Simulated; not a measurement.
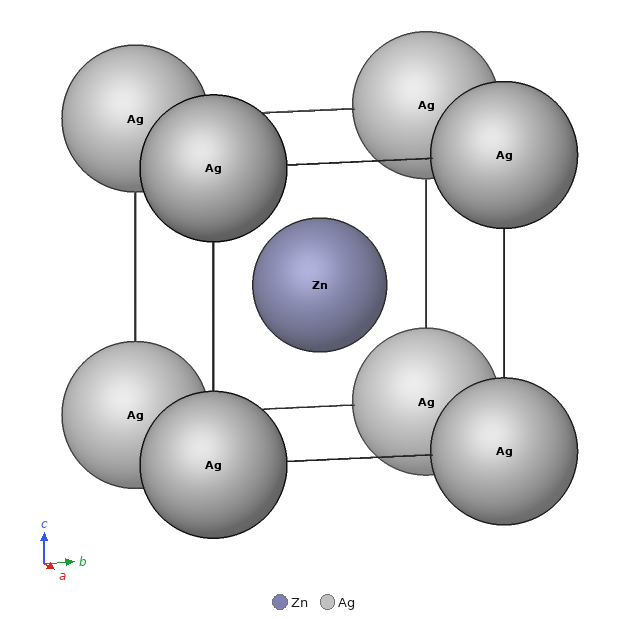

The crystal in a spheres-only representation, seen slightly off an axis. The conventional unit cell is outlined; an atom on or near a face, edge or corner is repeated at each equivalent position.

ZnAg, caesium chloride (CsCl, B2) type, space group Pm-3m (No. 221), a = 3.183 Å, b = 3.183 Å, c = 3.183 Å, α = 90.00°, β = 90.00°, γ = 90.00°. Origin of the cell: a structure as deposited in the Crystallography Open Database. Earlier steps of the study may have refined or changed the cell and positions. It was run through an electronic-structure code as a DFT input.

This one geometry was computed with an electronic-structure code (DFT, plane waves, PAW) at four levels of theory: PBE, PBE with spin-orbit coupling, r2SCAN and PBEsol.

Which level gives the highest pressure at this volume, and what does that say about its equilibrium volume?

Answer. Highest: PBE (0.0 GPa) and PBE with spin-orbit coupling (-0.1 GPa), which points to the largest equilibrium volume. Lowest, with the smallest volume: PBEsol (-6.2 GPa). Levels within 0.5 GPa of each other can't be told apart.

How does the band gap change with the level of theory?

Answer. All levels give a metal.

Collect the results in a table.

Answer.
| level | cutoff (eV) | k-mesh of the run's cell | gap (eV) | pressure (GPa) |
| --- | --- | --- | --- | --- |
| PBE | 420 | 14×14×14 | metal | 0.0 |
| PBE with spin-orbit coupling | 420 | 14×14×14 | metal | -0.1 |
| r2SCAN | 500 | 14×14×14 | metal | -4.0 |
| PBEsol | 420 | 14×14×14 | metal | -6.2 |

Gaps are taken on the k-mesh, the band path or extra points of each run.

Wall-clock times with 2 atoms in the input: PBE single point, 23 s; PBEsol single point, 24 s; r2SCAN single point, 34 s; PBE single point with spin-orbit coupling, 44 s. They ran on one thread (processor not recorded). Each time covers all that its run computed. The program was a development build.
